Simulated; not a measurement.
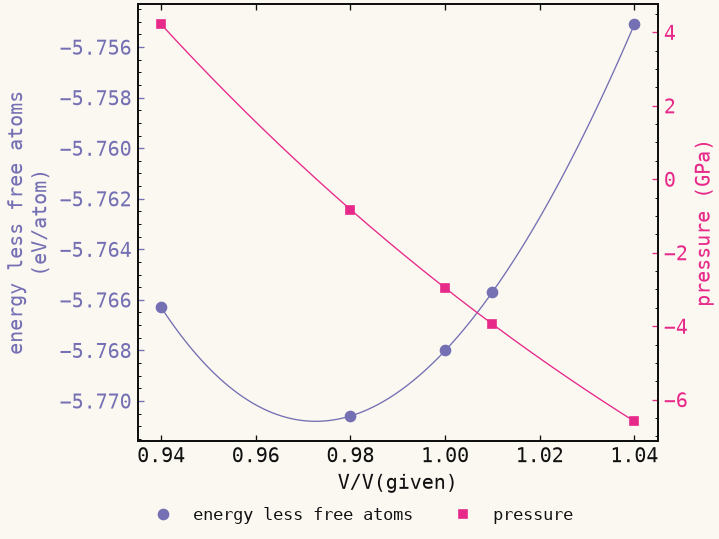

Calculation: periodic Kohn-Sham DFT of a crystal at fixed atoms, scaled to the stated factor times the given cell; pressure positive in compression, energy less spherical unpolarised free atoms. Level: LDA.

| setting | value |
| --- | --- |
| method | all-electron LAPW |
| relativity | scalar |
| k mesh | 5×5×7 |
| occupations | Fermi–Dirac |
| smearing width | 0.02 eV |
| basis error target | 1 (meV/atom) |
| nucleus | Gaussian |

Cell as given: a = 4.621 Å, b = 4.621 Å, c = 3.016 Å, α = 90.00°, β = 90.00°, γ = 90.00°; 6 atoms.

Caption: Energy less free atoms and pressure against V/V(given) for MgF₂, space group P4_2/mnm (No. 136).

V(given) is 10.73 Å³/atom.

A third-order Birch–Murnaghan fit gives V0 = 10.44 Å³/atom, B0 = 115 GPa and B′ = 4.9. The energy less free atoms is −5.7663 eV/atom at V/V(given) 0.94 and −5.7551 eV/atom at 1.04; the lowest computed point is at V/V(given) 0.98 (−5.7706 eV/atom), and no other minimum shows among the points. The pressure falls from 4.2 GPa at V/V(given) 0.94 to −6.6 GPa at 1.04, and changes sign near 0.97.

Keep in mind: shape and atomic fractions are frozen while scaling, which makes layered, chain and framework solids too stiff.

Input of one of the runs behind the figure:
```
crystal:
  lattice:
    - [4.6213, 0.0, 0.0]
    - [0.0, 4.6213, 0.0]
    - [0.0, 0.0, 3.0159]
  atoms:
    - { symbol: Mg, position: [0.0, 0.0, 0.0] }
    - { symbol: Mg, position: [0.5, 0.5, 0.5] }
    - { symbol: F, position: [0.3028, 0.3028, 0.0] }
    - { symbol: F, position: [0.1972, 0.8028, 0.5] }
    - { symbol: F, position: [0.6972, 0.6972, 0.0] }
    - { symbol: F, position: [0.8028, 0.1972, 0.5] }
kpoints:
  mp_grid: { grid: [5, 5, 7] }
  band_path:
    path:
      - [0.0, 0.0, 0.0]
      - [0.0, 0.5, 0.0]
      - [0.5, 0.5, 0.0]
      - [0.0, 0.0, 0.0]
      - [0.0, 0.0, 0.5]
      - [0.0, 0.5, 0.5]
      - [0.5, 0.5, 0.5]
      - [0.0, 0.0, 0.5]
      - [0.0, 0.5, 0.0]
    npoints: 14
scf:
  occupations: { method: fermi_dirac, width: 0.02 }
hamiltonian:
  xc: lda
  pseudopotentials: { kind: all_electron, lapw: { basis_error: 0.001 } }
output:
  forces: true
  stress: true
  eigenvalues: true
  populations: true
  dos: { projected: true, de: 0.2, e_range: [-14, 8] }
```

Command:
```bash
dft run input.yaml --threads 2 --pin off --max-ram 8192MiB --backend cpu --events-out ev --progress --plain --runs-dir out
```

Run times: 5 timed runs behind this (inputs of 6 atoms) needed 16 to 29 s of wall time each (median 16 s), on 2 threads of Arm Neoverse V2. The hosts were shared, so the times are rough. The program was a development build.
